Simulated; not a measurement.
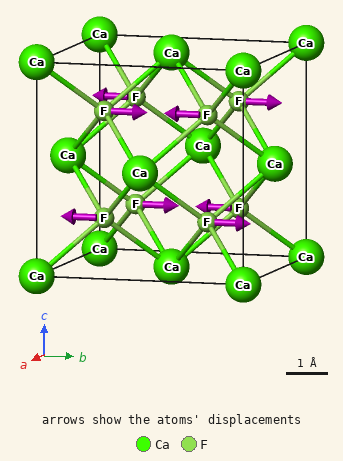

Phonons of crystalline CaF$_{2}$ relaxed at 12 GPa, space group Fm-3m (No. 225), at the zone centre. The optical levels lie at 308 (×3), 366 (×3) cm⁻¹. One mode is drawn. Displacements are drawn as purple arrows; their common scale and sign are arbitrary. The picture is a ball-and-stick view of the conventional cell (4 times the calculation's cell), seen slightly off an axis. Lengths and directions refer to the drawn axes.

These are results of DFT PBE, scalar-relativistic, plane waves, PAW, not measurements. Settings: plane-wave cutoff 420 eV; k-point mesh 8 × 8 × 8; occupations fixed; target pressure 12 GPa; no spin polarisation.

Frequencies are those without the non-analytic (LO–TO) term.

### To which level does it belong?

The level at 366 cm⁻¹. This is the T₂g mode (triply degenerate; one member of the set is drawn), the highest optical level, Raman-active by symmetry. The Ca atoms stay at rest; atoms of one kind move against one another, with no net shift of their sublattice.

Cost: the PBE phonon run behind this took 52 s of wall time on one thread (processor not recorded). Command: `dft run input.yaml --threads 1 --pin off --max-ram 1228MiB --backend cpu --events-out ev --progress --plain --runs-dir out`. The program was a development build.
